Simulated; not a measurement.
System: C, space group Fd-3m (No. 227).

Starting cell:
```cif
data_structure
_symmetry_space_group_name_H-M 'P 1'
_symmetry_Int_Tables_number 1
_cell_length_a 2.5221
_cell_length_b 2.5221
_cell_length_c 2.5221
_cell_angle_alpha 60.000
_cell_angle_beta 60.000
_cell_angle_gamma 60.000
_cell_volume 11.34
loop_
_atom_site_label
_atom_site_type_symbol
_atom_site_fract_x
_atom_site_fract_y
_atom_site_fract_z
_atom_site_occupancy
C1 C 0.75000 0.75000 0.75000 1
C2 C 0.50000 0.50000 0.50000 1
```

Method: plane-wave DFT, no spin polarisation; energies at scaled volumes of the given cell, shape and fractions fixed, counted from the fit's minimum, third-order Birch-Murnaghan fit. Level: PBE.

| setting | value |
| --- | --- |
| k mesh | 13×13×13 |
| occupations | Fermi–Dirac |
| smearing width | 0.05 eV |
| potentials | built-in PAW |
| wave cutoff | 420 eV |
| density cutoff | 1680 eV |

What does the calculation give for the energy against volume? The volume takes the values 5.3315, 5.4450, 5.5584, 5.6718, 5.7853, 5.8987, 6.0122 Å³/atom.

A third-order Birch–Murnaghan fit gives V0 = 5.70 Å³/atom, B0 = 433 GPa and B′ = 3.6. The energy is 34.77 meV/atom at volume 5.3315 Å³/atom and 21.92 meV/atom at 6.0122 Å³/atom; the lowest computed point is at volume 5.6718 Å³/atom (0.12 meV/atom).

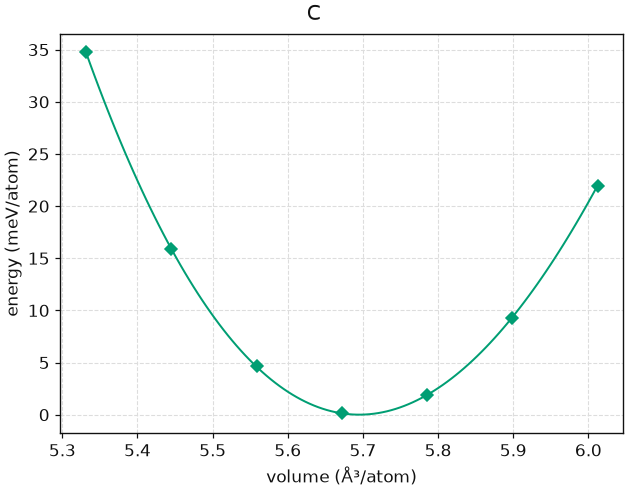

Run time: the PBE equation of state behind this (2 atoms in its input) took 2.8 s of wall time on 2 threads of Intel Xeon at 2.6 GHz (Ice Lake). The host was shared with other jobs. The program was a development build.
